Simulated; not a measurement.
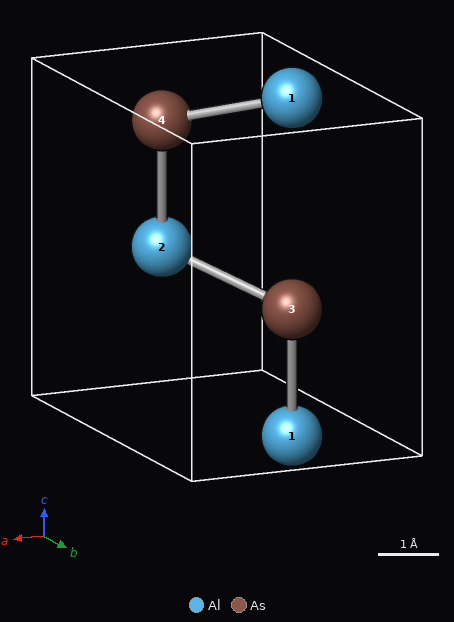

**Figure 1.** The input geometry (ball-and-stick view of the cell of the calculation, seen at an oblique angle; atoms are numbered from 1 in the order of the input). An atom can appear more than once, as a periodic image. Near neighbours in the periodic cell (some may lie outside the picture): Al has 4 As at 2.45 to 2.46 Å; As has 4 Al at 2.45 to 2.46 Å.

# AlAs: geometry relaxation

AlAs (4 atoms in the cell), computed with DFT PBEsol, scalar-relativistic, plane waves, PAW, PAW set soft_1, no spin polarisation.

The structure derives from a Materials Project entry. Figures and captions count atoms from 1; the log counts them from 0 in places.

### The input
```yaml
crystal:
  lattice:
    - [4.002394052, 0.0, 0.0]
    - [-2.001197026, 3.466174925, 0.0]
    - [0.0, 0.0, 6.577805]
  atoms:
    - { symbol: Al, position: [0.33333333, 0.66666667, 0.000683] }
    - { symbol: Al, position: [0.66666667, 0.33333333, 0.500683] }
    - { symbol: As, position: [0.33333333, 0.66666667, 0.375317] }
    - { symbol: As, position: [0.66666667, 0.33333333, 0.875317] }
basis:
  ecutwfc: 420
kpoints:
  mp_grid: { grid: [9, 9, 4] }
hamiltonian:
  xc: pbesol
  pseudopotentials: { kind: paw, paw: { folder: soft_1 } }
scf:
  occupations: { method: gaussian, width: 0.02 }
output:
  forces: true
  stress: true
  eigenvalues: true
relax:
  adjacent_minimum: "off"
  f_tol: 0.005
  max_steps: 80
  cell: { stress_tol: 0.05 }
```

Machine: 2 threads of Arm Neoverse N1, 98 GiB of memory available, shared host.

Run as:
```bash
dft run input.yaml --threads 2 --pin off --max-ram 4096MiB --backend cpu --events-out ev --progress --plain --runs-dir out
```

### Log
```
Warning: [file] the record states the generating functional pbe (its physics header spells it `PBE`), which answers neither for hamiltonian.xc's functional nor for the pbesol family's — results may be inconsistent (PPs are generated against a specific XC)
Warning: [file] the record states the generating functional pbe (its physics header spells it `PBE`), which answers neither for hamiltonian.xc's functional nor for the pbesol family's — results may be inconsistent (PPs are generated against a specific XC)
Engine: dft, aarch64-unknown-linux-gnu
Pseudopotentials: kind: paw
Pseudopotential: Al, paw, valence charge 3, recommended cutoff 420 eV (normal), [file]
Pseudopotential: As, paw, valence charge 15, recommended cutoff 420 eV (normal), [file]
Functional definition: PBEsol
  exchange = pbesol_x
  correlation = pbesol_c
Crystal: 4 atoms, lattice volume = 91.254 Å³
Basis set: ecut = 420 eV, 1785 PW (Γ), exchange–correlation on 54×54×90 points (8 copies of the dense FFT grid, shifted against one another)
Bands: 22, of which v1, the nominal top of the filled ones, is band 18 counted from 1 (17 counted from 0)
Symmetry: 12 space group operations
Space group: P63mc (ITA 186), of the structure as read, at distance tolerance 4.5e-5 Å
k-points: 36 of 324 (time reversal used)
Non-local potential: Al, projectors of the file, l = 0: 2, l = 1: 2, l = 2: 1
Non-local potential: As, projectors of the file, l = 0: 2, l = 1: 2, l = 2: 3, l = 3: 1
PAW form: soft (Blöchl's): semilocal exchange-correlation on the pseudo side does not see the compensation charge
PAW frozen core: Al, regenerated for the run's functional, and the local potential with it (the file was generated under x = pbe(κ = 0.804, μ = 0.2195149727645171), c = pbe(β = 0.06672455060314922))
PAW frozen core: As, regenerated for the run's functional, and the local potential with it (the file was generated under x = pbe(κ = 0.804, μ = 0.2195149727645171), c = pbe(β = 0.06672455060314922))
PAW one-centre angular grid: Al, 110 points (default); XC on 64 Gauss nodes
PAW one-centre angular grid: As, 590 points (default); XC on 64 Gauss nodes
Initial density: superposition of atomic densities (chi_scale 0.1, normalization cell, long waves kept (reshape's long-wave potential 0.00 eV rms))
Initial wavefunctions: pseudopotential atomic-orbital guess
Functional: x = pbesol(κ = 0.804, μ = 0.12345679012345678), c = pbesol(β = 0.046)
SCF iter   1: F=—  HF=-10677.250306 eV  |F-HF|=—  |Δ(HF+E_count)|=         —  Δρ=3.63e-2  dr2=1.35e0  ethr=3.10e-3  ⟨swp⟩=6.2  Hψ=3912  notcnv=0
preconditioner: auto → Resta (q_TF=auto, 2.337 Å⁻¹)  ε∞=4.3  [insulator: Δε(μ)=2.026 eV  Ē_g=8.576 eV  σ=0.020 eV  W_gap=1.00  n_scr=22 (ndim 8)  ℏωp=15.5 eV  f_vac=0.000  D(μ)=0.00/eV (n_scr^D=0)  ε∞_Penn≈4.3]
SCF iter   2: F=—  HF=-10676.999164 eV  |F-HF|=—  |Δ(HF+E_count)|=   2.51e-1  Δρ=2.11e-2  dr2=4.33e-1  ethr=3.10e-3  ⟨swp⟩=1.1  Hψ=1086  notcnv=0
SCF iter   3: F=—  HF=-10676.889419 eV  |F-HF|=—  |Δ(HF+E_count)|=   1.10e-1  Δρ=2.69e-3  dr2=8.70e-3  ethr=1.20e-3  ⟨swp⟩=3.0  Hψ=1584  notcnv=0
SCF iter   4: F=—  HF=-10676.882547 eV  |F-HF|=—  |Δ(HF+E_count)|=   6.87e-3  Δρ=1.54e-3  dr2=2.44e-3  ethr=2.42e-5  ⟨swp⟩=2.5  Hψ=1611  notcnv=0
SCF iter   5: F=—  HF=-10676.883974 eV  |F-HF|=—  |Δ(HF+E_count)|=   1.43e-3  Δρ=3.22e-4  dr2=1.61e-4  ethr=6.76e-6  ⟨swp⟩=2.0  Hψ=1144  notcnv=0
SCF iter   6: F=—  HF=-10676.884145 eV  |F-HF|=—  |Δ(HF+E_count)|=   1.71e-4  Δρ=6.80e-5  dr2=4.51e-6  ethr=4.48e-7  ⟨swp⟩=3.0  Hψ=1456  notcnv=0
SCF iter   7: F=—  HF=-10676.884119 eV  |F-HF|=—  |Δ(HF+E_count)|=   2.56e-5  Δρ=9.35e-6  dr2=9.19e-8  ethr=2.78e-10  ⟨swp⟩=4.2  Hψ=4016  notcnv=0
SCF iter   8: F=-10676.884120 eV  HF=-10676.884120 eV  |F-HF|=2.98e-9  |Δ(HF+E_count)|=   1.36e-7  Δρ=2.06e-6  dr2=5.39e-9  ethr=2.55e-10  ⟨swp⟩=2.0  Hψ=2683  notcnv=0
SCF 1 converged in 8 iterations: F = -10676.884120 eV  dr2 = 5.39e-9
  greatest PAW one-centre occupation: 0.999 electrons in one spin orbital (limit 2), on the As atom at site 3 (counted from 0), in its partial waves of l = 2
relax step   1: F+E_penalty+E_count = -10676.88411956 eV  Δ(F+E_penalty+E_count) = +0.000e0 eV  max|allowed force component| = 7.108e-3 eV/Å  Δτ_max = 0.0000 Å  P = +0.061 GPa  Ω = 91.254 Å³  (8 SCF iters, dr2 threshold 1.00e-7 eV, accepted)
Crystal: 4 atoms, lattice volume = 91.323 Å³
Initial density: handed on by an earlier stage of this run
Initial wavefunctions: those handed on with the density
iter 1 solved again at ethr=5.66e-9 eV; its pass at ethr=3.10e-3 eV (dr2=2.04e-6 eV) is discarded
SCF iter   1: F=—  HF=-10676.884161 eV  |F-HF|=—  |Δ(HF+E_count)|=         —  Δρ=4.06e-5  dr2=1.87e-6  ethr=5.66e-9  ⟨swp⟩=2.0  Hψ=4325  notcnv=0
preconditioner: auto → Resta (q_TF=auto, 2.336 Å⁻¹)  ε∞=4.5  [insulator: Δε(μ)=1.699 eV  Ē_g=8.339 eV  σ=0.020 eV  W_gap=1.00  n_scr=22 (ndim 8)  ℏωp=15.5 eV  f_vac=0.015  D(μ)=0.00/eV (n_scr^D=0)  ε∞_Penn≈4.5]
SCF iter   2: F=—  HF=-10676.884131 eV  |F-HF|=—  |Δ(HF+E_count)|=   2.94e-5  Δρ=2.41e-5  dr2=6.90e-7  ethr=5.20e-9  ⟨swp⟩=1.0  Hψ=792  notcnv=0
SCF iter   3: F=—  HF=-10676.884131 eV  |F-HF|=—  |Δ(HF+E_count)|=   1.18e-7  Δρ=3.95e-6  dr2=2.23e-8  ethr=1.92e-9  ⟨swp⟩=3.0  Hψ=1467  notcnv=0
SCF iter   4: F=-10676.884131 eV  HF=-10676.884131 eV  |F-HF|=4.41e-9  |Δ(HF+E_count)|=   9.25e-9  Δρ=2.34e-6  dr2=5.91e-9  ethr=3.88e-11  ⟨swp⟩=4.0  Hψ=2837  notcnv=0
SCF 2 converged in 4 iterations: F = -10676.884131 eV  dr2 = 5.91e-9
relax step   2: F+E_penalty+E_count = -10676.88413118 eV  Δ(F+E_penalty+E_count) = -1.162e-5 eV  max|allowed force component| = 1.452e-3 eV/Å  Δτ_max = 0.0003 Å  P = +0.005 GPa  Ω = 91.323 Å³  energy of the carried Pulay correction = -7.913e-6 eV  (4 SCF iters, dr2 threshold 1.40e-8 eV, accepted)
Initial wavefunctions: pseudopotential atomic-orbital guess (no wavefunctions were taken with the density)
iter 1 solved again at ethr=4.15e-8 eV; its pass at ethr=3.10e-3 eV (dr2=1.49e-5 eV) is discarded
SCF iter   1: F=—  HF=-10676.884172 eV  |F-HF|=—  |Δ(HF+E_count)|=         —  Δρ=2.47e-6  dr2=6.06e-9  ethr=4.15e-8  ⟨swp⟩=3.0  Hψ=5965  notcnv=0
preconditioner: auto → Resta (q_TF=auto, 2.336 Å⁻¹)  ε∞=4.5  [insulator: Δε(μ)=1.700 eV  Ē_g=8.339 eV  σ=0.020 eV  W_gap=1.00  n_scr=22 (ndim 8)  ℏωp=15.5 eV  f_vac=0.015  D(μ)=0.00/eV (n_scr^D=0)  ε∞_Penn≈4.5]
SCF iter   2: F=—  HF=-10676.884144 eV  |F-HF|=—  |Δ(HF+E_count)|=   2.81e-5  Δρ=1.53e-6  dr2=2.82e-9  ethr=1.68e-11  ⟨swp⟩=2.5  Hψ=1487  notcnv=0
SCF iter   3: F=—  HF=-10676.884144 eV  |F-HF|=—  |Δ(HF+E_count)|=   2.74e-9  Δρ=3.70e-7  dr2=1.71e-10  ethr=7.85e-12  ⟨swp⟩=2.0  Hψ=1039  notcnv=0
SCF iter   4: F=-10676.884144 eV  HF=-10676.884144 eV  |F-HF|=1.64e-11  |Δ(HF+E_count)|=  1.55e-10  Δρ=1.20e-7  dr2=1.56e-11  ethr=1.00e-12  ⟨swp⟩=4.9  Hψ=2833  notcnv=0
SCF 3 converged in 4 iterations: F = -10676.884144 eV  dr2 = 1.56e-11
relax step   3: F+E_penalty+E_count = -10676.88414361 eV  Δ(F+E_penalty+E_count) = -1.243e-5 eV  max|allowed force component| = 1.453e-3 eV/Å  Δτ_max = 0.0000 Å  P = +0.006 GPa  Ω = 91.323 Å³  stress off target by 1.14e-2 GPa  SCF on the basis re-selected at this cell (its energy is not comparable with the rows above)  (4 SCF iters)
```

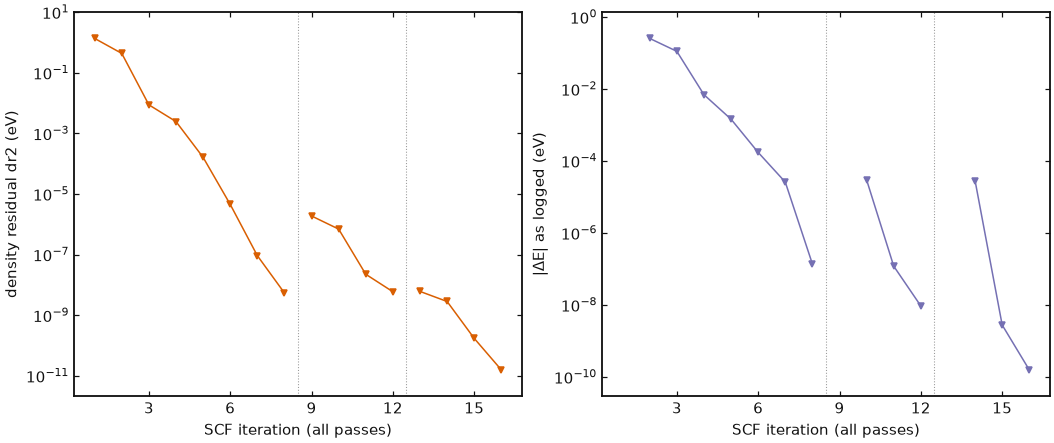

**Figure 2.** Convergence of the self-consistent field: density residual dr2 and size of the energy change against the SCF iteration. The dotted lines part the SCF passes of the relaxation: geometry steps, rejected trials and re-solves on a re-selected basis. The passes take 8, 4 and 4 iterations.

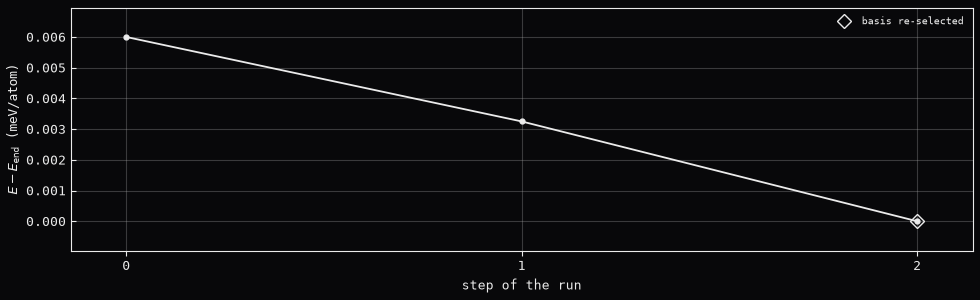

**Figure 3.** Progress of the relaxation, step by step (the first geometry is step 0 here and step 1 in the log). The atoms keep their places relative to the cell (all moves are under 0.005 Å). The volume changes by +0.1 %, with a = b 4.002 → 4.003 Å (0.0 %), c 6.578 → 6.580 Å (0.0 %). The space group stays P6_3mc (No. 186). The energy falls by next to nothing (0.0 meV per atom) in 1 geometry step. The largest force component goes from 0.0071 to 0.0015 eV/Å. The pressure goes from 0.06 to 0.01 GPa. A last SCF at the same geometry on a re-selected plane-wave basis shifts the energy by next to nothing (0.0 meV per atom). (Atoms are counted from 1 in the order of the input.)

```
basis re-selected at this cell: Δ(F+E_penalty+E_count) = -1.243e-5 eV, ΔP = +0.000 GPa vs the last step (what re-selecting the basis moved, of the pressure what is left beyond the Pulay correction that the steps carried, after the strain that the cell walked since its last selection, with what the two solves' SCF thresholds leave and, on support functions, any second-order correction that the steps lacked; it is no measure of the basis error at this ecutwfc). This SCF's stress stands 1.14e-2 GPa from its target on what of the cell is left free (relax.cell.stress_tol is 5.00e-2 GPa) and its largest allowed force component is 1.45e-3 eV/Å (relax.f_tol is 5.00e-3 eV/Å): within both
SCF converged after 4 iterations
Free energy (F): -10676.884144 eV
Harris-Foulkes:  -10676.884144 eV  (|F-HF|=1.64e-11)
Internal energy: -10676.884144 eV  (E = F + TS)
E sigma→0 (E₀):  -10676.884144 eV
Fermi energy:    6.892295 eV
--- Per-component energies (eV) ---
  E_band       = -548.772288
  E_kinetic    = 241.371089
  E_local      = -4776.770854  (includes V_loc(G=0)·N_el)
  E_nonlocal   = -763.637653
  E_hartree    = 2595.217640
  E_xc         = -214.694236
  E_vxc        = -206.122864  (∫ρ·V_xc dr)
  E_paw        = -4856.108155  (= ΣΔE_a)
  E_vpaw       = -234.047481  (= ΣTr[D̂ρ^β])
  E_aug_tail   = -0.000014  (compensation charges beyond the density's cutoff)
  E_ewald      = -2904.233100
  E_core_change = 1.971139  (= ΣΔE_core)
  E_smearing   = -0.000000  (= −TS)
  E_closure    = -0.000000  (closes the sum)
  Σ components = -10676.884144   (vs F -10676.884144, Δ=0.00e0)
--- Forces (eV/Å), atoms counted from 1 ---
  atom   1  Al    -0.00000000    -0.00000000     0.00145334
  atom   2  Al     0.00000000     0.00000000     0.00145334
  atom   3  As     0.00000000    -0.00000000    -0.00145329
  atom   4  As     0.00000000     0.00000000    -0.00145329
  max |Σ_I F_I| component: 1.03e-7 eV/Å
--- Stress (GPa, compression-positive) ---
        0.011448      -0.000000       0.000000
       -0.000000       0.011448       0.000000
        0.000000       0.000000      -0.006234
  P = ⅓ Tr σ = 0.0056 GPa (0.056 kbar)
--- Band table (eV; the first three rows and the last of 36) ---
  k-point 0: bands = ["-28.4699", "-28.4696", "-28.4674", "-28.4674", "-28.4670", "-28.4670", "-28.4579", "-28.4579", "-28.4573", "-28.4573", "-5.9153", "-4.5120", "0.3698", "5.0733", "5.0733", "5.9158", "6.0425", "6.0425", "7.7623", "7.9704", "9.9974", "9.9974"]
  k-point 1: bands = ["-28.4698", "-28.4696", "-28.4674", "-28.4674", "-28.4670", "-28.4670", "-28.4578", "-28.4578", "-28.4573", "-28.4573", "-5.7637", "-4.8009", "0.9960", "4.4682", "5.1914", "5.1914", "5.8703", "5.8703", "7.9682", "8.9252", "10.1344", "10.1344"]
  k-point 2: bands = ["-28.4697", "-28.4697", "-28.4672", "-28.4672", "-28.4672", "-28.4672", "-28.4576", "-28.4576", "-28.4576", "-28.4576", "-5.3433", "-5.3433", "2.5244", "2.5244", "5.5047", "5.5047", "5.5047", "5.5047", "8.5328", "8.5328", "10.5704", "10.5704"]
  k-point 35: bands = ["-28.4690", "-28.4690", "-28.4669", "-28.4669", "-28.4668", "-28.4668", "-28.4573", "-28.4573", "-28.4573", "-28.4573", "-4.0772", "-4.0772", "0.6714", "0.6714", "2.5822", "2.5822", "4.7296", "4.7296", "8.6873", "8.6873", "10.5447", "10.5447"]
--- Relaxed structure (2 steps of the walk, 2 accepted, 1 SCFs on fresh bases) ---
  F+E_penalty+E_count = -10676.88414361 eV   max|allowed force component| = 1.453e-3 eV/Å   (the final SCF, on the basis selected at the relaxed cell)
  cell:  # Å, volume = 91.3231 Å³
    - [4.003340635496332, 0.0, -1.7834953935897357e-35]
    - [-2.001670317748166, 3.4669946903423607, 1.5095686241473627e-35]
    - [5.862233835545774e-36, 0.0, 6.57968567849692]
  atoms:
    - { symbol: Al, position: [0.33333333333333337, 0.6666666666666667, 0.0007340027020250167] }
    - { symbol: Al, position: [0.6666666666666665, 0.33333333333333337, 0.5007340027020251] }
    - { symbol: As, position: [0.33333333333333337, 0.6666666666666667, 0.375265997297975] }
    - { symbol: As, position: [0.6666666666666665, 0.33333333333333337, 0.875265997297975] }
```

### Trajectory as extended XYZ (Å, eV, eV/Å), 3 frames, from step=1 to step=3
```
4
Lattice="4.0024 0.0000 0.0000 -2.0012 3.4662 0.0000 0.0000 0.0000 6.5778" Properties=species:S:1:pos:R:3:forces:R:3 step=1 energy=-10676.88412 pressure_GPa=0.06
Al    0.0000    2.3108    0.0045    0.0000   0.0000   0.0071
Al    2.0012    1.1554    3.2934    0.0000   0.0000   0.0071
As    0.0000    2.3108    2.4688    0.0000   0.0000  -0.0071
As    2.0012    1.1554    5.7577    0.0000   0.0000  -0.0071
4
Lattice="4.0033 0.0000 0.0000 -2.0017 3.4670 0.0000 0.0000 0.0000 6.5797" Properties=species:S:1:pos:R:3:forces:R:3 step=2 energy=-10676.88413 pressure_GPa=0.01
Al    0.0000    2.3113    0.0048    0.0000   0.0000   0.0014
Al    2.0017    1.1557    3.2947    0.0000   0.0000   0.0014
As    0.0000    2.3113    2.4691    0.0000   0.0000  -0.0015
As    2.0017    1.1557    5.7590    0.0000   0.0000  -0.0015
4
Lattice="4.0033 0.0000 0.0000 -2.0017 3.4670 0.0000 0.0000 0.0000 6.5797" Properties=species:S:1:pos:R:3:forces:R:3 step=3 energy=-10676.88414 pressure_GPa=0.01
Al    0.0000    2.3113    0.0048    0.0000   0.0000   0.0015
Al    2.0017    1.1557    3.2947    0.0000   0.0000   0.0015
As    0.0000    2.3113    2.4691    0.0000   0.0000  -0.0015
As    2.0017    1.1557    5.7590    0.0000   0.0000  -0.0015
```

### Results in brief

```csv
quantity,value
outcome,converged
space group (tolerance 0.01 Å),P6₃mc (186)
electrons treated,36
free energy,−10676.8841 eV
Fermi energy,6.892 eV
gap on the k-point mesh,1.70 eV
pressure,0.01 GPa
final volume,91.32 Å³
largest force (length of the vector) at the end,0.001 eV/Å
final cell,"a = 4.003 Å, b = 4.003 Å, c = 6.580 Å, α = 90.00°, β = 90.00°, γ = 120.00°"
wall time,19 s (CPU time 36 s)
peak memory,0.35 GiB
```

### Remarks

The program warns: the PAW datasets were made with another functional.
